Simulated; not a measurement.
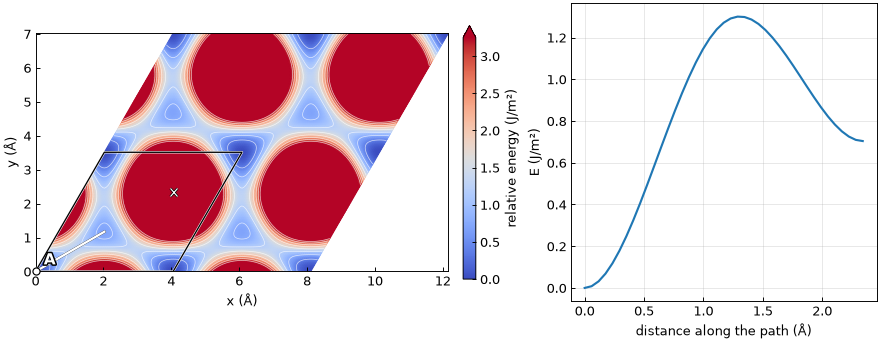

TiSb (P6_3/mmc, No. 194; 8 atoms in the cell). 
- Gamma surface: rigid slide across a plane, one fault a cell; the plane is (0 0 1) of the conventional cell, and the faces at the cut hold Ti and Sb.
- Places are given modulo a cell vector. The map is drawn in real space over the plane of the slide.
- Nothing is relaxed (rigid halves, spacing across the cut fixed).
- The scan uses a 6 × 6 grid; 9 points were computed and 26 follow by symmetry. At 1 point there is no value (left out of the scan, as a rule where atoms come close).
- Energies: J/m², counted from the lowest grid point.
- Computed with an electronic-structure code, DFT PBE, scalar-relativistic, plane waves, PAW. Settings: cutoff 520 eV, k-mesh 11×11×3 in the order of the run's cell vectors, gaussian smearing 0.15 eV, no spin polarisation.

In the figure: a smooth colour map with a few white contour lines, crosses at grid points without a value, a line along the lowest path, the outline of one cell of the 2 × 2 shown, one colour for all values above the top of the scale, the energy along the path at the right, the start A. Between grid points the surface is interpolated.

Describe the path and its barrier.

The easiest path leads from the well at (0/6, 0/6) of the cell vectors to the well at (2/6, 2/6) of the cell vectors, about 0.7 J/m² higher. Its highest point lies about 1.3 J/m² above the bottom of the first well on the interpolated surface, at (1/6, 1/6) of the cell vectors. Seen from the upper well the barrier is about 0.6 J/m². The start is the relaxed structure and all else is held, so a fully relaxed path at this level can only be lower.

Run time: the run behind this (8 atoms in its input) needed 16 min of wall time on 4 threads of Arm Neoverse N1. Command: `dft run input.yaml --threads 4 --pin off --max-ram 8192MiB --backend cpu --events-out ev --progress --plain --runs-dir out`. The host was shared, so the time is rough. The program was a development build.
